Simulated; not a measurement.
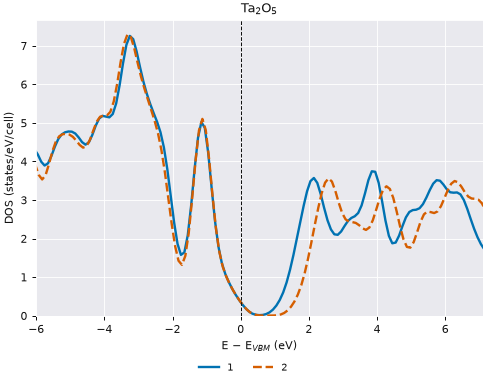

Total densities of states of Ta₂O₅, space group Pmmm (No. 47), 7 atoms in the cell (a = 3.68 Å, b = 3.90 Å, c = 6.22 Å, α = 90.00°, β = 90.00°, γ = 90.00°), by two methods on the same cell. The DOS curves are built from the levels of the k mesh with Gaussians 0.55 eV wide, which also blur the band edges; ripples of that width can come from the mesh. Each is counted from its own valence-band top.

Question: Which curve is which? The methods: PBEsol+U (8 eV), r2SCAN+U (8 eV).

Answer: 1 is PBEsol+U (8 eV); 2 is r2SCAN+U (8 eV). PBEsol+U (8 eV) gives a gap of 1.10 eV and r2SCAN+U (8 eV) gives a gap of 1.56 eV.

Settings. PBEsol+U (8 eV): Ta d U = 8 eV, built-in PAW, no spin polarisation, no spin-orbit coupling, 7×7×5 k mesh, 420 eV cutoff, Fermi-Dirac smearing of 0.05 eV. r2SCAN+U (8 eV): Ta d U = 8 eV, built-in PAW, no spin polarisation, no spin-orbit coupling, 7×7×5 k mesh, 500 eV cutoff, Fermi-Dirac smearing of 0.05 eV.

Gaps are the smallest over all k points computed. The cell is at 7 GPa in PBEsol+U (8 eV) and 8 GPa in r2SCAN+U (8 eV). The k mesh misses the band edges, so the gap on the mesh is wider than the one along the path. Spin-orbit coupling is left out, which matters for Ta. The PAW data sets were made with another functional.

Wall times with 7 atoms in the input: PBEsol+U band structure, 7.5 s on 4 threads of Intel Xeon Platinum 8259CL (Skylake/Cascade Lake); r2SCAN+U band structure, 15 s on 4 threads of Arm Neoverse V2. Each time covers all that its run computed. The hosts were shared, so the times are rough. The program was a development build.
